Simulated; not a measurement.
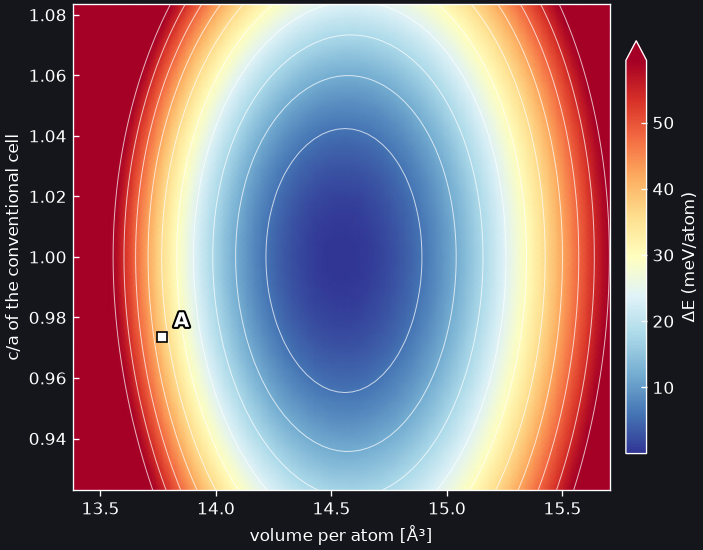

ZnPt3 (Pm-3m, No. 221; 4 atoms in the cell). The energy is mapped over volume and the cell's shape. The first coordinate is: volume per atom; the second: c/a of the conventional cell. Nothing is relaxed (symmetry fixes all fractional coordinates). Grid: 7 × 7 points. Points are written as (first, second). Energies are in meV/atom, from the lowest grid point. Level of theory: DFT PBEsol, scalar-relativistic, plane waves, PAW. Settings: cutoff 520 eV, k-mesh 12×12×12, gaussian smearing 0.15 eV, no spin polarisation.

The picture shows a smooth colour map with a few white contour lines, one colour for all values above the top of the scale, the point A. Between grid points the surface is interpolated.

**Which way does the force act at A, and how strong is it?**

A, at (13.767 Å³, 0.974), is not a stationary point. The computed force is 97.9 meV/atom for each Å³ towards larger values of volume per atom and 188 meV/atom for each unit towards larger values of c/a of the conventional cell.

Cost: the run behind this (4 atoms in its input) took 9.1 min of wall time on 2 threads of Arm Neoverse V2. Launch command: `dft run input.yaml --threads 2 --pin off --max-ram 4096MiB --backend cpu --events-out ev --progress --plain --runs-dir out`. The host was shared with other jobs. The program was a development build.
